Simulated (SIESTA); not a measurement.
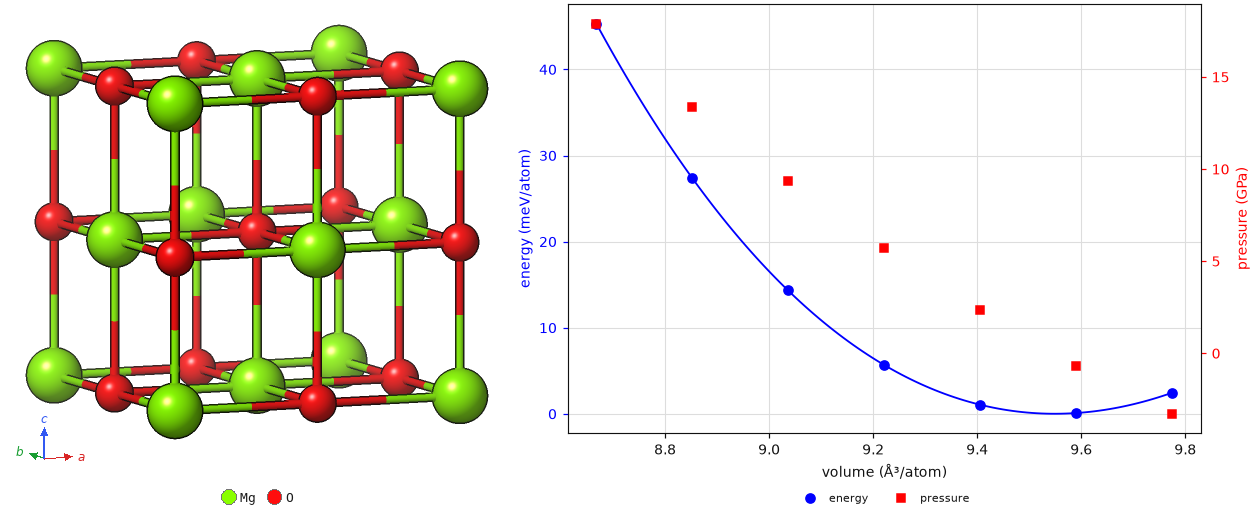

Calculation (SIESTA 5.4.2): DFT in numerical atomic orbitals with pseudopotentials, no spin polarisation; energies at scaled volumes of the given cell, shape and fractions fixed, counted from the fit's minimum, third-order Birch-Murnaghan fit. Level: PBEsol.

k mesh 11×11×11; occupations Fermi–Dirac; smearing width 0.05 eV; potentials PseudoDojo 0.4 standard, converted to PSML, two zetas on semicore shells; program settings basis DZP, mesh cutoff 800 Ry.

Starting cell:
```cif
data_structure
_symmetry_space_group_name_H-M 'P 1'
_symmetry_Int_Tables_number 1
_cell_length_a 2.9656
_cell_length_b 2.9656
_cell_length_c 2.9656
_cell_angle_alpha 60.000
_cell_angle_beta 60.000
_cell_angle_gamma 60.000
_cell_volume 18.44
loop_
_atom_site_label
_atom_site_type_symbol
_atom_site_fract_x
_atom_site_fract_y
_atom_site_fract_z
_atom_site_occupancy
Mg1 Mg 0.00000 0.00000 0.00000 1
O1 O 0.50000 0.50000 0.50000 1
```

**Figure.** Energy and pressure against volume for MgO, space group Fm-3m (No. 225). The conventional cell is drawn beside the plot.

A third-order Birch–Murnaghan fit gives V0 = 9.55 Å³/atom, B0 = 152 GPa and B′ = 3.9. The energy is 45.33 meV/atom at volume 8.6681 Å³/atom and 2.42 meV/atom at 9.7747 Å³/atom; the lowest computed point is at volume 9.5902 Å³/atom (0.10 meV/atom). The pressure falls from 17.90 GPa at volume 8.6681 Å³/atom to −3.28 GPa at 9.7747 Å³/atom, and changes sign near 9.55 Å³/atom.

Keep in mind: mulliken charges mean little with such far-reaching orbitals.

Run time: a run of the PBEsol equation of state behind this (2 atoms in its input) took 3.4 min of wall time on one thread of Arm Neoverse V2. The host was shared with other jobs, which can slow a run.
